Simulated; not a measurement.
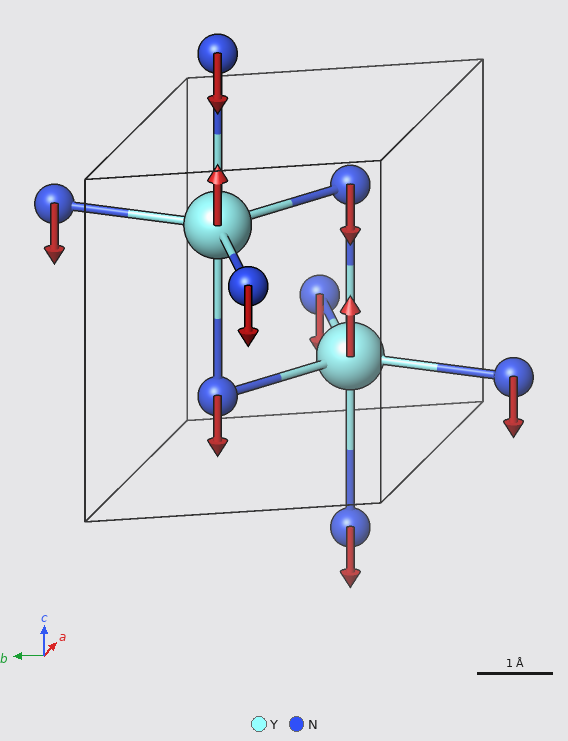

A symmetric starting cell of YN. The red arrows show how the atoms are displaced (without the part that the change of the cell carries along), magnified 30 times. Besides, the cell is strained by −1.7 % along c and −4.7 % across it (volume −10.7 %). A ball-and-stick model of the cell of the calculation, seen from a free direction.

Method: DFT PBE, scalar-relativistic, plane waves, PAW. (plane-wave cutoff 420 eV; k-point mesh 12 × 12 × 8; occupations gaussian; smearing width 0.05 eV; no spin polarisation)

Q: Describe the displacements and the computed response.

A: Atoms are displaced by 0.03 Å relative to the cell. No relaxation follows. The starting cell wasn't computed here and needn't be at equilibrium, so pressure and forces aren't due to the change alone. The pressure is 16.8 GPa (not all of it need come from the change, since the unchanged cell can be under pressure at this level too). The principal stresses (compression positive) are 12.5 GPa along c and 18.9 GPa across it. The forces stay under 0.01 eV/Å. Some distances before and after: N–Y 2.332 → 2.223 Å, N–Y 2.465 → 2.364 to 2.482 Å. The space group (tolerance 0.01 Å) goes from P6_3/mmc (No. 194) to P6_3mc (No. 186).

Run time: the PBE single point behind this (4 atoms in its input) took 17 s (wall time) on one thread (processor not recorded). The command was `dft run input.yaml --threads 1 --pin off --max-ram 1331MiB --backend cpu --events-out ev --progress --plain --runs-dir out`. The program was a development build.
